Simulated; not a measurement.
System: BN, space group P6_3/mmc (No. 194).

The given structure:
```xyz
8
Lattice="-2.5064 0.0000 0.0000 -1.2532 -2.1706 0.0000 0.0000 0.0000 13.2337" Properties=species:S:1:pos:R:3 pbc="T T T"
B    -1.2532   -0.7235   11.5795
B    -1.2532   -0.7235    4.9626
B    -2.5064   -1.4471    1.6542
B    -2.5064   -1.4471    8.2711
N    -1.2532   -0.7235    1.6542
N    -1.2532   -0.7235    8.2711
N    -2.5064   -1.4471   11.5795
N    -2.5064   -1.4471    4.9626
```

Method: rigid opening of a crystal across a plane by lengthening cell vector c along the normal, one cut a cell, unrelaxed, by plane-wave density functional theory with PAW datasets, free energies less that of the undisturbed cell; scalar-relativistic. Level: PBE with D3(BJ), no spin polarisation.

wave cutoff 420 eV; k mesh 10×10×2; occupations Gaussian; smearing width 0.05 eV; k shift (0, 0, 0) (mesh steps); start relaxed; height of the cut 0 (fraction of cell vector c).

Predict the separation energy and traction against opening. The opening takes the values −0.30, −0.15, 0.00, 0.25, 0.50, 0.75, 1.00, 1.50, 2.00, 3.00, 6.00 Å.

The energy rises on both sides of the starting structure, which is therefore the lowest of these points. The separation energy is 60.3 mJ/m² at opening −0.30 Å and 338.3 mJ/m² at 6.00 Å; the lowest computed point is at opening 0.00 Å (0.0 mJ/m²), and no other minimum shows. The traction goes from −4.87 GPa at opening −0.30 Å to 0.05 GPa at 6.00 Å, not monotonically, with a high of 1.81 GPa at 0.50 Å. The greatest sampled traction is 1.81 GPa. The opening at greatest traction is 0.5 Å.

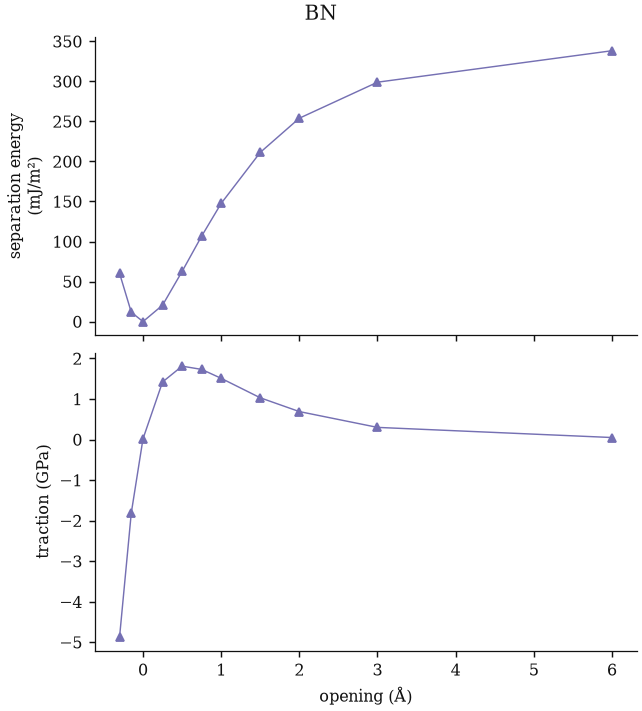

Timing: 11 of the runs behind this (PBE+D3(BJ) single point; inputs of 8 atoms) needed 1.4 to 3.1 s of wall time each (median 1.8 s), on 2 threads of Arm Neoverse V1. Launch command: `dft run input.yaml --threads 2 --pin off --max-ram 5120MiB --backend cpu --events-out ev --progress --plain --runs-dir out`. The hosts were shared, so the times are rough. The program was a development build.
